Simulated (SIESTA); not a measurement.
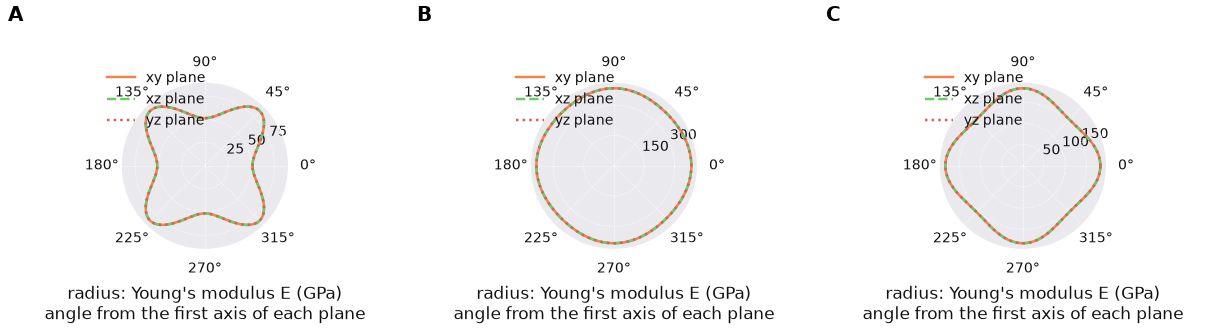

Each panel shows the Young's modulus as a function of direction in the xy, xz and yz planes for one of these solids: LuN, Fm-3m (No. 225), 13.0 Å³/atom; SrO, Fm-3m (No. 225), 16.9 Å³/atom; ZnS, F-43m (No. 216), 19.4 Å³/atom.

How it was computed, with SIESTA 5.4.2: DFT in numerical atomic orbitals with pseudopotentials, no spin polarisation; elastic constants in Voigt order on the axes of the given cell. Level: PBEsol.

Question: Which panel belongs to which solid?

Answer: A is ZnS (E along x, y, z: 51.3, 51.3, 51.3 GPa); B is LuN (E along x, y, z: 383, 383, 383 GPa); C is SrO (E along x, y, z: 183, 183, 183 GPa).

For LuN, limits of the calculation: mulliken charges of long orbitals.

For SrO, limits of the calculation: mulliken charges of long orbitals.

For ZnS, limits of the calculation: mulliken charges of long orbitals; short basis over semicore shells; valence orbitals made in semicore potential.

Timing: 3 timed runs behind this (PBEsol elastic-constant; inputs of 2 atoms) needed 9.2 to 17 min of wall time each, on one thread of various AMD EPYC and Intel Xeon processors. The hosts were shared, so the times are rough.
